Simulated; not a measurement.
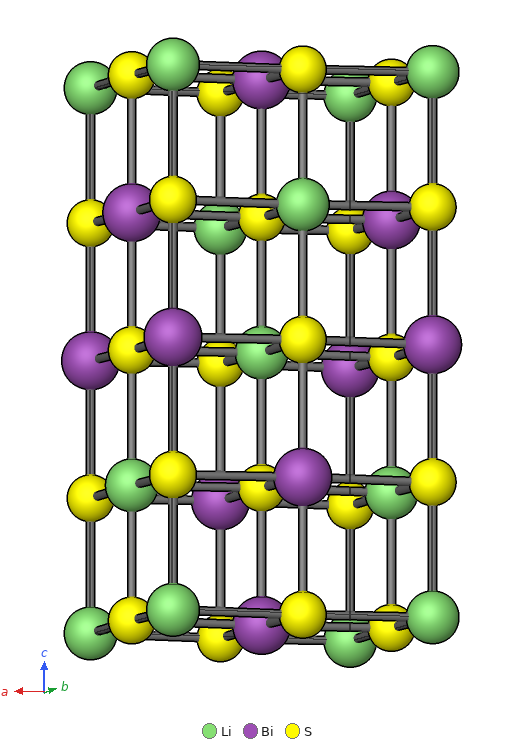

An orthographic ball-and-stick view of the structure, from a general direction. The edges of the conventional unit cell are marked.

The composition is LiBiS2.

Describe the environment of the S atoms.

Three Li and three Bi in an octahedral arrangement.

Does the bonding give isolated units, chains, sheets or a framework?

The bonds build a three-dimensional framework.

The structure was taken from a structure listed in the Materials Project. Earlier steps of the study may have refined or changed the cell and positions. It was the input of a calculation with the program.

Run time: the PBE single point behind this (8 atoms in its input) took 2.2 s on 4 threads (processor not recorded). The program was a development build.
